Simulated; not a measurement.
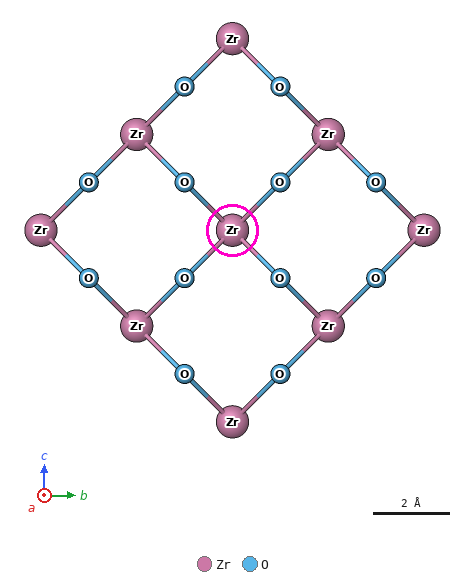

Perfect ZrO₂. Style: ball-and-stick. Shown: the atoms within 5.4 Å of one point, in a slice 4.2 Å thick across the line of sight, along the a axis.

Computed with DFT, PBE, plane-wave PAW, default files, scalar-relativistic. Set-up: plane-wave cutoff 420 eV; k-point mesh 3 × 3 × 3; occupations fermi dirac; smearing width 0.01 eV; collinear spin. A uniform background neutralises the charged cell. The axes drawn are those of the host's conventional cell.

A zirconium atom is replaced by chromium at the ringed place, in charge state −1. The supercell has 24 sites, and the atoms are relaxed at the host's cell.

Question: Predict the relaxed surroundings of the defect.

Answer: In the host the Zr atom has 8 O at 2.20 Å; the Cr atom ends with 8 O at 2.11 to 2.28 Å. Of the host's atoms, an oxygen atom moves furthest from its site, by 0.09 Å. The cell's net moment is 3.00 μB.

The relaxed defect, seen from the same direction:

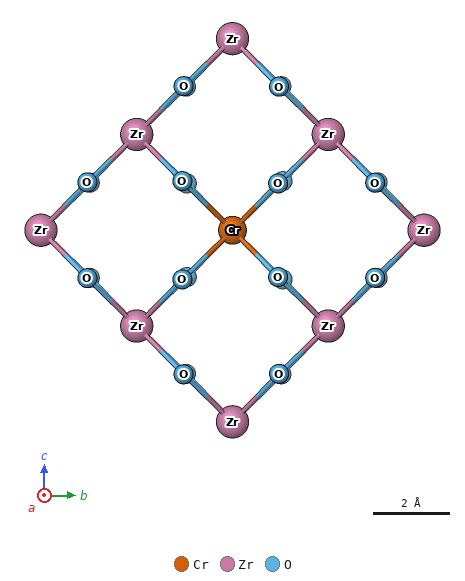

Limits of the set-up: the periodic images lie only 7.2 Å apart, so the values are limited by the cell's size; the cell is charged, on a uniform background, and energies carry no finite-size correction.

A run of the calculation behind this (24 atoms in its input) took 2 min of wall time on 4 threads of Arm Neoverse V2, with a peak memory of 1.4 GiB. The command was `dft run input.yaml --threads 4 --pin off --max-ram 8192MiB --backend cpu --events-out ev --progress --plain --runs-dir out`. The machine was shared, and the program was a development build.
